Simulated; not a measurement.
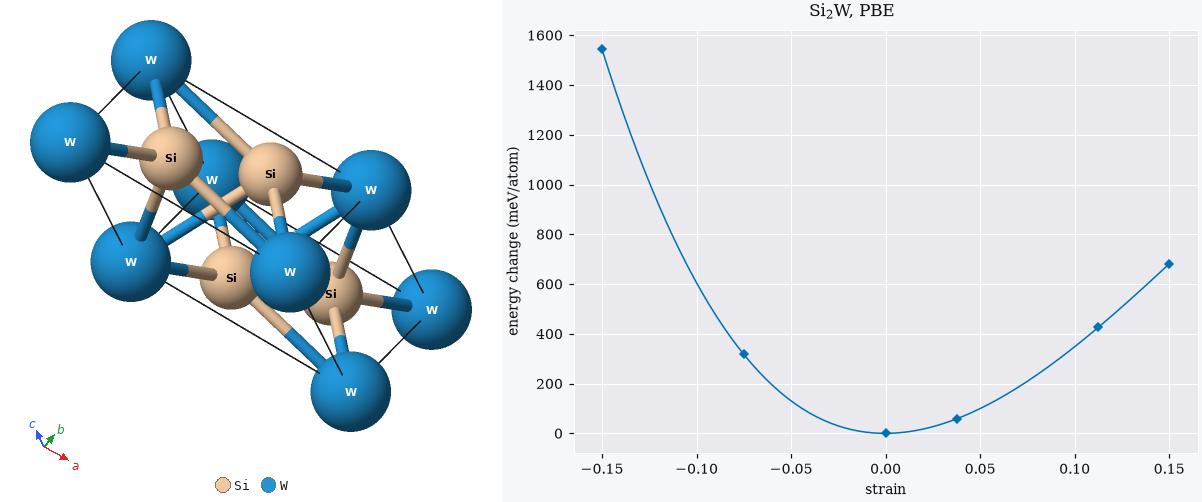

The plot gives the computed energy change against strain for Si₂W, space group I4/mmm (No. 139). The cell is drawn beside the plot.

The given structure:
```yaml
crystal:
  lattice:
    - [-1.61450, 1.61450, 3.93341]
    - [1.61450, -1.61450, 3.93341]
    - [1.61450, 1.61450, -3.93341]
  atoms:
    - { symbol: Si, position: [0.33457, 0.33457, 0.00000] }
    - { symbol: Si, position: [0.66543, 0.66543, 0.00000] }
    - { symbol: W, position: [0.00000, 0.00000, 0.00000] }
```

How it was computed, with an electronic-structure code: homogeneous strain of a crystal along one Voigt pattern with engineering shear, fractional coordinates fixed, by plane-wave density functional theory with PAW datasets, free energies less that of the undisturbed cell, pressure positive in compression; scalar-relativistic. Level: PBE, no spin polarisation.

- wave cutoff: 420 eV
- k mesh: 20×20×20
- occupations: Gaussian
- smearing width: 0.15 eV
- k shift: (0, 0, 0) (mesh steps)
- start: relaxed
- strain pattern: (1, 1, 0, 0, 0, 0) (xx yy zz yz xz xy with engineering shear)

From this curve and the settings, what does the calculation give for the tensile stress summed over the strain pattern and pressure at the same points?

The tensile stress summed over the strain pattern rises from −338 GPa at strain −0.1500 to 73 GPa at 0.1500, and changes sign near 0.000. The pressure falls from 141 GPa at strain −0.1500 to −29 GPa at 0.1500, and changes sign near 0.000.

| strain | tensile stress summed over the strain pattern (GPa) | pressure (GPa) |
| --- | --- | --- |
| −0.1500 | −338 | 141 |
| −0.0750 | −118 | 47 |
| 0.0000 | 0 | 0 |
| 0.0375 | 33 | −13 |
| 0.1125 | 67 | −26 |
| 0.1500 | 73 | −29 |

Timing: 6 of the runs behind this (PBE single point; inputs of 3 atoms) took 8.1 to 23 s of wall time each (median 15 s), on one thread of Intel Xeon 6975P-C (Granite Rapids). Launch command: `dft run input.yaml --threads 1 --pin off --max-ram 2560MiB --backend cpu --events-out ev --progress --plain --runs-dir out`. The hosts were shared, so the times are rough. The program was a development build.
